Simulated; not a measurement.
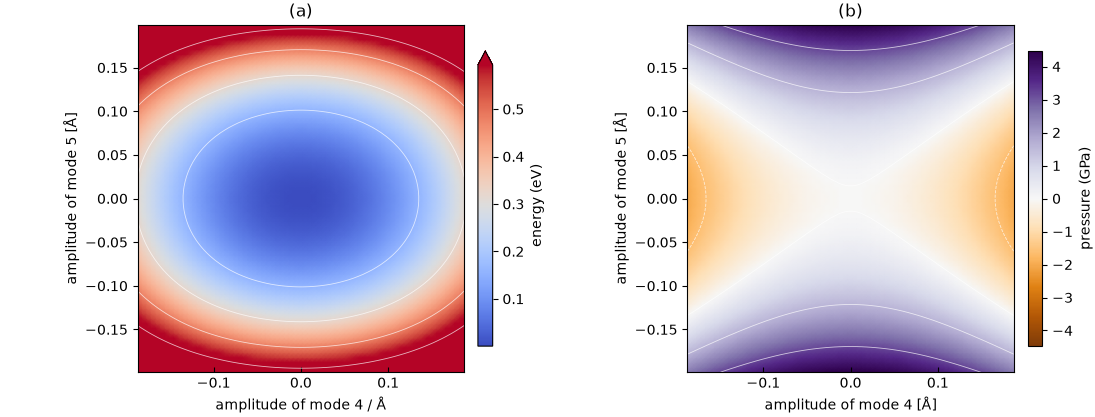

AlN (P6_3/mmc, No. 194; 8 atoms in the cell). 
- The energy is mapped over two normal modes frozen in (zone-centre modes of the 8-atom cell of this scan, which folds in the wave vector (0, 1/2, 0) of the primitive cell).
- First axis: amplitude of mode 4 (170 cm⁻¹), largest displacement. Second axis: amplitude of mode 5 (275 cm⁻¹), largest displacement.
- Nothing is relaxed (the cell and all other modes fixed).
- The grid has 11 × 11 points; 36 points were computed and 85 follow by symmetry.
- Points are written as (first, second).
- Energies: eV per cell, counted from the lowest grid point.
- The calculation used DFT LDA, scalar-relativistic, plane waves, PAW. Settings: cutoff 520 eV, k-mesh 8×6×4 in the order of the run's cell vectors, gaussian smearing 0.05 eV, no spin polarisation.

Panel (a) is the energy; panel (b) is the computed pressure, in GPa.

The picture shows a smooth colour map with a few white contour lines, one colour for all values above the top of the scale. Between grid points the surface is interpolated.

> How does the pressure vary over the map, and what is it at the lowest grid point?

It runs from −2.0 GPa at (−0.187 Å, 0.000 Å) to 4.5 GPa at (0.000 Å, −0.199 Å). At the lowest grid point, (0.000 Å, 0.000 Å), it is 0.0 GPa.

PAW datasets: the set soft_1.

Time and hardware: the run behind this (8 atoms in its input) took 7.1 min on 2 threads of Arm Neoverse N1. Launch command: `dft run input.yaml --threads 2 --pin off --max-ram 4096MiB --backend cpu --events-out ev --progress --plain --runs-dir out`. The host was shared, so the time is rough. The program was a development build.
